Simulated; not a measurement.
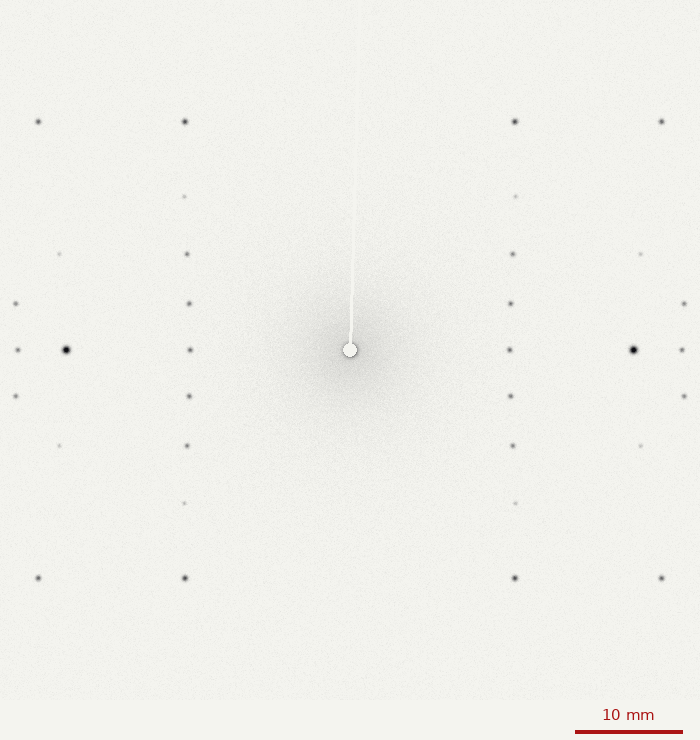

Simulated X-ray rotation photograph: Fe Kα radiation (λ = 1.9373 Å), cylindrical film of radius 28.65 mm unrolled, rotation axis vertical and normal to the beam, kinematic intensities without Lorentz or polarisation factors, the film spanning ±63° about the beam; spots down to d = 1.79 Å.

### Measure the layer lines and find the identity period along the axis.

The first layer line lies 4.3 mm from the equator, so tan ν = 0.152, sin ν = 0.150 and the period is λ/sin ν = 12.91 Å. Further lines follow at 9.0, 14.4, 21.5 mm.

The crystal is Sn3Pt2, space group P6_3/mmc (No. 194), a = 4.31 Å, c = 12.91 Å (hexagonal axes). Structure: coordinates from a relaxation (final pressure about 5 GPa) with DFT, PAW plane waves, r2scan.

### About which axis was it rotated?

About [001], whose length in the conventional cell is 12.911 Å.

A run of the calculation behind this (10 atoms in its input) took 2.8 min of wall time on 2 threads of Intel Xeon Platinum 8488C (Sapphire Rapids), with a peak memory of 1.3 GiB. The host was shared, so the time is rough. The program was a development build.
